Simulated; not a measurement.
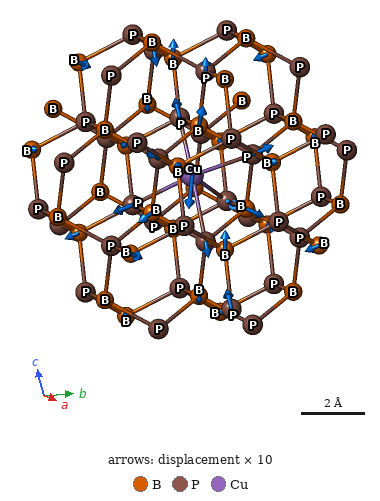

A relaxation of a defect cell of composition CuB16P16. The starting structure is drawn; blue arrows show the displacements, magnified 10 times.

The picture is a ball-and-stick view of the atoms within 5.8 Å of the atom that moves most (axes of the larger cell on standard axes (2 times the calculation's cell)), seen slightly off an axis.

Case: Cu interstitial, charge +0, atoms relaxed.

All numbers below come from an electronic-structure code, DFT PBE, scalar-relativistic, plane waves, PAW.

The input:
```yaml
crystal:
  lattice:
    - [-4.7996152734, 2.7710591701, -5.3056159553]
    - [4.7996152734, -2.7710591701, -5.3056159553]
    - [-3.1997435155, -5.5421183402, 5.3056159553]
  atoms:
    - { symbol: B, position: [0.1664771092, 0.8331437758, 0.5] }
    - { symbol: B, position: [0.6664771092, 0.3331437758, 0.5] }
    - { symbol: B, position: [0.2914771092, 0.4581437758, 0.25] }
    - { symbol: B, position: [0.7914771092, 0.9581437758, 0.25] }
    - { symbol: B, position: [0.4164771092, 0.0831437758, 0.0] }
    - { symbol: B, position: [0.9164771092, 0.5831437758, 0.0] }
    - { symbol: B, position: [0.0414771092, 0.2081437758, 0.75] }
    - { symbol: B, position: [0.5414771092, 0.7081437758, 0.75] }
    - { symbol: B, position: [0.5831437758, 0.9164771092, 0.5] }
    - { symbol: B, position: [0.0831437758, 0.4164771092, 0.5] }
    - { symbol: B, position: [0.7081437758, 0.5414771092, 0.25] }
    - { symbol: B, position: [0.2081437758, 0.0414771092, 0.25] }
    - { symbol: B, position: [0.8331437758, 0.1664771092, 0.0] }
    - { symbol: B, position: [0.3331437758, 0.6664771092, 1.0] }
    - { symbol: B, position: [0.4581437758, 0.2914771092, 0.75] }
    - { symbol: B, position: [0.9581437758, 0.7914771092, 0.75] }
    - { symbol: P, position: [0.9793562242, 0.6460228908, 0.5] }
    - { symbol: P, position: [0.4793562242, 0.1460228908, 0.5] }
    - { symbol: P, position: [0.1043562242, 0.2710228908, 0.25] }
    - { symbol: P, position: [0.6043562242, 0.7710228908, 0.25] }
    - { symbol: P, position: [0.2293562242, 0.8960228908, 0.0] }
    - { symbol: P, position: [0.7293562242, 0.3960228908, 0.0] }
    - { symbol: P, position: [0.8543562242, 0.0210228908, 0.75] }
    - { symbol: P, position: [0.3543562242, 0.5210228908, 0.75] }
    - { symbol: P, position: [0.3960228908, 0.7293562242, 0.5] }
    - { symbol: P, position: [0.8960228908, 0.2293562242, 0.5] }
    - { symbol: P, position: [0.5210228908, 0.3543562242, 0.25] }
    - { symbol: P, position: [0.0210228908, 0.8543562242, 0.25] }
    - { symbol: P, position: [0.6460228908, 0.9793562242, 0.0] }
    - { symbol: P, position: [0.1460228908, 0.4793562242, 1.0] }
    - { symbol: P, position: [0.2710228908, 0.1043562242, 0.75] }
    - { symbol: P, position: [0.7710228908, 0.6043562242, 0.75] }
    - { symbol: Cu, position: [0.9093289373, 0.9296451808, -0.0061870167], spin: 1.0 }
basis:
  ecutwfc: 420
  xc_grid: 2
kpoints:
  mp_grid: { grid: [2, 2, 2], shift: [0.5, 0.5, 0.5] }
hamiltonian:
  xc: pbe
scf:
  occupations: { method: gaussian, width: 0.02 }
output:
  forces: true
  stress: false
  eigenvalues: true
  populations: true
magnetization:
  spin_polarized: true
relax:
  adjacent_minimum: "off"
  f_tol: 0.02
  max_steps: 60
```

Launched with:
```bash
dft run input.yaml --threads 4 --pin off --max-ram 8192MiB --backend cpu --events-out ev --progress --plain --runs-dir out
```

Question: Atoms of which element are displaced furthest, and by how much?

Answer: Copper: up to 0.13 Å, against 0.08 Å for phosphorus.

Question: What did the optimiser do to the structure, and how much energy did it gain?

Answer: After 6 geometry steps the energy has fallen by 0.765 eV per cell of the calculation. Largest force component: 2.2 eV/Å at the start, 0.0033 eV/Å at the end. The atom that moves furthest is Cu33 (0.13 Å roughly along [0 −1 −3]). By element the largest moves are Cu 0.13 Å, P 0.08 Å, B 0.08 Å. The lattice vectors keep their values. Near-neighbour distances that change, for instance: P29–Cu33 2.091 → 2.295 Å, B13–Cu33 1.919 → 2.056 Å, P32–Cu33 2.206 → 2.313 Å, P23–Cu33 2.303 → 2.396 Å. Bond angles that change, for instance: P23–Cu33–P28 170.0° → 176.7°, P19–Cu33–P32 170.7° → 176.7°, P21–B5–P29 109.9° → 104.9°. The program noted that the starting moments weren't kept. The run took 85 s on 4 threads of Intel(R) Xeon(R) CPU @ 2.80GHz (Skylake/Cascade Lake) (shared host), peak memory 1.3 GiB.

Limits of the set-up: the k-point mesh may be coarse for a cell with partly filled bands; the periodic images lie only 7.7 Å apart, so the values are limited by the cell's size.
